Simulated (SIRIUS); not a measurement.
# Te2Pt (Moncheite) (P-3m1) in SIRIUS: reference runs

Aim: a first look at Te2Pt (Moncheite) with PBEsol, on the cell as given.

Everything below comes from runs of SIRIUS 7.12.0. Logs are shortened: lines on timing, memory, paths and dates and some standing lists are left out, and cuts for length are marked. The log counts tension as positive stress, the text compression.

## Step 1: The structure

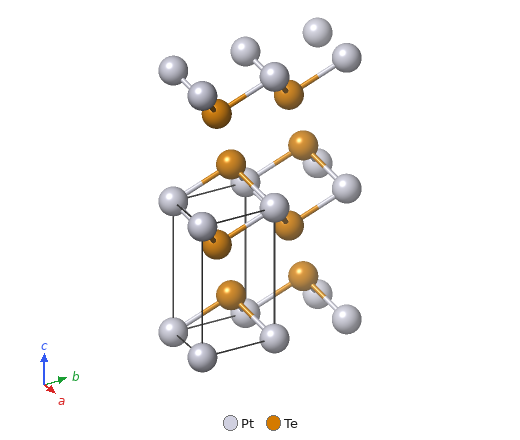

The structure, seen slightly off an axis (platinum light grey, tellurium orange).

## Step 2: Single point, PBEsol

The input, sirius.json:

```json
{
  "control": {
    "processing_unit": "cpu",
    "verbosity": 2,
    "num_bands_to_print": 35,
    "print_forces": true,
    "print_stress": true
  },
  "parameters": {
    "electronic_structure_method": "pseudopotential",
    "xc_functionals": ["XC_GGA_X_PBE_SOL", "XC_GGA_C_PBE_SOL"],
    "gk_cutoff": 9.2,
    "pw_cutoff": 18.4,
    "ngridk": [8, 8, 5],
    "shiftk": [0, 0, 0],
    "smearing": "fermi_dirac",
    "smearing_width": 0.0018374661,
    "num_bands": 35,
    "num_mag_dims": 0,
    "num_dft_iter": 100,
    "energy_tol": 1e-08,
    "density_tol": 1e-06
  },
  "iterative_solver": {
    "type": "davidson",
    "min_tolerance": 1e-10
  },
  "mixer": {
    "type": "anderson",
    "beta": 0.7,
    "max_history": 8
  },
  "settings": {
    "tol_ne": 1e-10,
    "pseudo_grid_cutoff": 6.5
  },
  "unit_cell": {
    "lattice_vectors": [
      [7.577801759749, 0.0, 0.0],
      [-3.788900879875, 6.562568828831, 0.0],
      [0.0, 0.0, 9.828465574179]
    ],
    "atom_coordinate_units": "lattice",
    "atom_types": ["Pt", "Te"],
    "atom_files": {
      "Te": "Te.json",
      "Pt": "Pt.json"
    },
    "atoms": {
      "Pt": [
        [0.0, 0.0, 0.0]
      ],
      "Te": [
        [0.6666666667, 0.3333333333, 0.75],
        [0.3333333333, 0.6666666667, 0.25]
      ]
    }
  }
}
```

Potentials or basis: PseudoDojo 0.4.1 PBEsol standard (scalar relativistic).

On the command line:

```bash
$ upf_to_json Te.upf
$ upf_to_json Pt.upf
$ OMP_NUM_THREADS=1 sirius.scf --input=sirius.json --output=out.json --task=0
```

The log of the run:

```text
[info] SIRIUS version : 7.12.0
[info] number of MPI ranks           : 1
[info] MPI grid                      : 1 1
[info] maximum number of OMP threads : 1
[fft] FFT context for density and potential
[fft] =====================================
[fft]   comm size                             : 1
[fft]   plane wave cutoff                     : 18.4
[fft]   grid size                             : 48 48 60   total : 138240
[fft]   grid limits                           : -23 24   -23 24   -29 30
[fft]   number of G-vectors within the cutoff : 25727
[fft]   local number of G-vectors             : 25727
[fft]   number of G-shells                    : 2562
[fft] FFT context for coarse grid
[fft] =====================================
[fft]   comm size                             : 1
[fft]   plane wave cutoff                     : 18.4
[fft]   grid size                             : 48 48 60   total : 138240
[fft]   grid limits                           : -23 24   -23 24   -29 30
[fft]   number of G-vectors within the cutoff : 25727
[fft]   local number of G-vectors             : 25727
[fft]   number of G-shells                    : 2562
[unit cell] lattice vectors
[unit cell]   a1 :       7.5778017597      0.0000000000      0.0000000000
[unit cell]   a2 :      -3.7889008799      6.5625688288      0.0000000000
[unit cell]   a3 :       0.0000000000      0.0000000000      9.8284655742
[unit cell] reciprocal lattice vectors
[unit cell]   b1 :       0.8291567273      0.4787138597     -0.0000000000
[unit cell]   b2 :       0.0000000000      0.9574277194      0.0000000000
[unit cell]   b3 :       0.0000000000     -0.0000000000      0.6392844600
[unit cell] unit cell volume :       488.76807568 [a.u.^3]
[unit cell] 1/sqrt(omega)    :         0.04523229
[unit cell] MT volume        :         0.00000000 ( 0.00%)
[unit cell] IT volume        :       488.76807568 (100.00%)
[unit cell] number of atom types : 2
[unit cell] type id : 0 symbol : Pt mt_radius :  13.570000 num_atoms : 1
[unit cell] type id : 1 symbol : Te mt_radius :  12.930000 num_atoms : 2
[unit cell] total number of atoms : 3
[unit cell] number of symmetry classes : 2
[unit cell] number of PAW atoms : 0
[unit cell] atom id  type id  class id             position                      vector_field
[unit cell] ------------------------------------------------------------------------------------------
[unit cell]      0        0        0      0.00000   0.00000   0.00000      0.00000   0.00000   0.00000
[unit cell]      1        1        1      0.66667   0.33333   0.75000      0.00000   0.00000   0.00000
[... 336 lines left out ...]
[find] Free energy (E-TS)             :    -339.95626715 (Ha),    -679.91253429 (Ry)
[find] band gap (eV)                  :       0.00000000
[find] Efermi                         :       0.52692327
[find] iteration : 12, RMS (target) : 8.4210e-07 (1.0000e-06) , energy difference (target) : -8.2741e-10 (1.0000e-08)
[find] bands are converged : true
[find] iterative solver converged : false
[find] converged after 13 SCF iterations!
[find] Charges and magnetic moments
[find] --------------------------------------------------------------------------------
[find] total charge          : 50.000000
[find] Energy
[find] --------------------------------------------------------------------------------
[find] valence_eval_sum               :     -25.04067527
[find] <rho|V^{XC}>                   :     -47.17924566
[find] <rho|E^{XC}>                   :     -72.50745611
[find] <mag|B^{XC}>                   :       0.00000000
[find] <rho|V^{H}>                    :     163.83503266
[find] one-electron contribution      :    -141.69646227 (Ha),    -283.39292453 (Ry)
[find] hartree contribution           :      81.91751633
[find] xc contribution                :     -72.50745611
[find] ewald contribution             :    -207.66937248
[find] PAW contribution               :       0.00000000
[find] smearing (-TS)                 :      -0.00049118
[find] SCF correction                 :      -0.00000144
[find] Total energy                   :    -339.95577596 (Ha),    -679.91155193 (Ry)
[find] Free energy (E-TS)             :    -339.95626715 (Ha),    -679.91253429 (Ry)
[find] band gap (eV)                  :       0.00000000
[find] Efermi                         :       0.52692327
[ground_state] === stress tensor components [kbar] ===
[ground_state] === stress_kin ===
[ground_state] -60683.251730   -0.000000    0.000000
[ground_state]    -0.000000-60683.251729    0.000000
[ground_state]     0.000000    0.000000-60838.680155
[ground_state] === stress_har ===
[ground_state] -21741.670050   -0.000000    0.000000
[ground_state]    -0.000000-21741.670050   -0.000000
[ground_state]     0.000000   -0.000000-5826.267926
[ground_state] === stress_ewald ===
[ground_state] 34520.724486    0.000000    0.000000
[ground_state]     0.00000034520.724485    0.000000
[ground_state]     0.000000    0.00000055963.504974
[ground_state] === stress_vloc ===
[ground_state] 19607.541738    0.000000   -0.000000
[ground_state]     0.00000019607.541738   -0.000000
[ground_state]    -0.000000   -0.000000-17593.657289
[ground_state] === stress_xc ===
[ground_state] -15068.295002   -0.000000   -0.000000
[ground_state]    -0.000000-15068.295002    0.000000
[ground_state]    -0.000000    0.000000-15066.443562
[ground_state] === stress_core ===
[ground_state] 24575.266736    0.000000   -0.000000
[ground_state]     0.00000024575.266736    0.000000
[ground_state]    -0.000000    0.00000024576.358133
[ground_state] === stress_nonloc ===
[ground_state] 18740.416348    0.000000   -0.000000
[ground_state]     0.00000018740.416348    0.000000
[ground_state]    -0.000000    0.00000018748.926147
[ground_state] === stress_us_nl ===
[ground_state] 18740.416348    0.000000   -0.000000
[ground_state]     0.00000018740.416348    0.000000
[ground_state]    -0.000000    0.00000018748.926147
[ground_state] === stress_total ===
[ground_state]   -49.267474   -0.000000   -0.000000
[ground_state]    -0.000000  -49.267474    0.000000
[ground_state]    -0.000000    0.000000  -36.259677
[ground_state] ==== total Forces in Ha/bohr =====
[ground_state] atom:    0, force:       0.0000000      0.0000000      0.0000000
[ground_state] atom:    1, force:      -0.0000000     -0.0000000     -0.0156577
[ground_state] atom:    2, force:      -0.0000000     -0.0000000      0.0156577
[ground_state] ==== ultrasoft contribution from Qij =====
[ground_state] atom:    0, force:       0.0000000      0.0000000      0.0000000
[ground_state] atom:    1, force:       0.0000000      0.0000000      0.0000000
[ground_state] atom:    2, force:       0.0000000      0.0000000      0.0000000
[ground_state] ==== non-local contribution from Beta-projector =====
[ground_state] atom:    0, force:       0.0000000      0.0000000      0.0000000
[ground_state] atom:    1, force:      -0.0000000     -0.0000000      0.2167869
[ground_state] atom:    2, force:      -0.0000000     -0.0000000     -0.2167869
[ground_state] ==== contribution from local potential =====
[ground_state] atom:    0, force:       0.0000000      0.0000000      0.0000000
[ground_state] atom:    1, force:       0.0000000      0.0000000     10.1603405
[ground_state] atom:    2, force:       0.0000000     -0.0000000    -10.1603405
[ground_state] ==== contribution from core density =====
[ground_state] atom:    0, force:       0.0000000      0.0000000      0.0000000
[ground_state] atom:    1, force:      -0.0000000      0.0000000     -0.0034318
[ground_state] atom:    2, force:       0.0000000      0.0000000      0.0034318
[ground_state] ==== Ewald forces from ions =====
[ground_state] atom:    0, force:       0.0000000      0.0000000      0.0000000
[ground_state] atom:    1, force:      -0.0000000     -0.0000000    -10.3893540
[ground_state] atom:    2, force:       0.0000000     -0.0000000     10.3893540
[~DFT_ground_state] local op. applied: 39491
[~DFT_ground_state] evp. work count: 4591.87
[~DFT_ground_state] number of iterative solver steps: 1661
```

Wall time 2.4 min (1 thread of Intel Xeon Platinum 8488C (Sapphire Rapids), shared host); peak memory 0.88 GiB.

What came out:

* Free energy: -9250.6813 eV
* Pressure: 4.5 GPa
* Largest force: 0.805 eV/Å
* Band gap on the k mesh: none (metal or under the smearing width)

Forces in eV/Å, atoms in the order of the input:
```
Pt   0.000  0.000  0.000
Te   0.000  0.000 -0.805
Te   0.000  0.000  0.805
```

Stress tensor (GPa, compression positive):
```
4.93 0.00 0.00
0.00 4.93 0.00
0.00 0.00 3.63
```

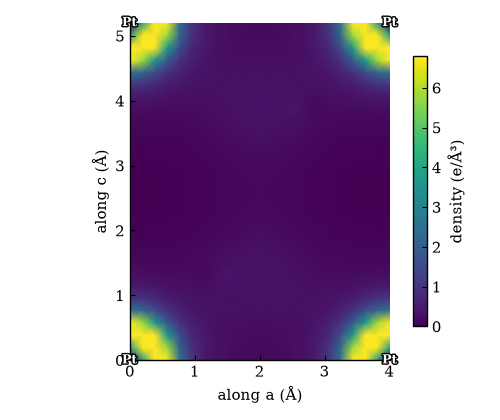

Electron density as the program wrote it (valence pseudo-density with augmentation) in the ac plane at y = 0.000 (fractional), which holds Pt.
